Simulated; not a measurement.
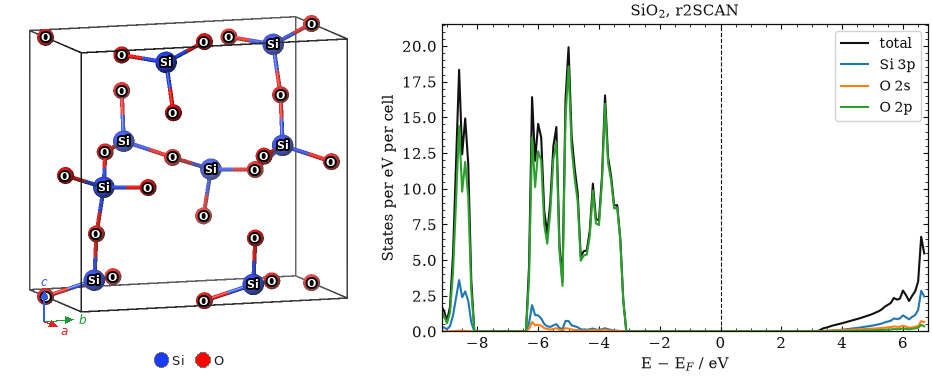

Density of states of SiO2, space group P2_1, 12 atoms in the cell, beside the structure. Method: DFT r2SCAN, scalar-relativistic, plane waves, PAW, no spin polarisation, 6×4×6 k mesh, Gaussian smearing of 0.02 eV. Energies are counted from the Fermi level. The partial curves are projected on Löwdin-orthogonalised atomic shells.

There is a gap; over the k points computed it is 6.34 eV. By projected weight, the top eV of the valence band is O 2p almost alone. The upper group of valence states starts about 3.1 eV under the valence-band top (which lies at −3.2 eV on this axis), with a gap beneath it; it holds about 32 electrons a cell.

Cost: the r2SCAN single point behind this took 5 min (wall time) on 2 threads of Intel Xeon Platinum 8259CL (Skylake/Cascade Lake). Shared host; development build.
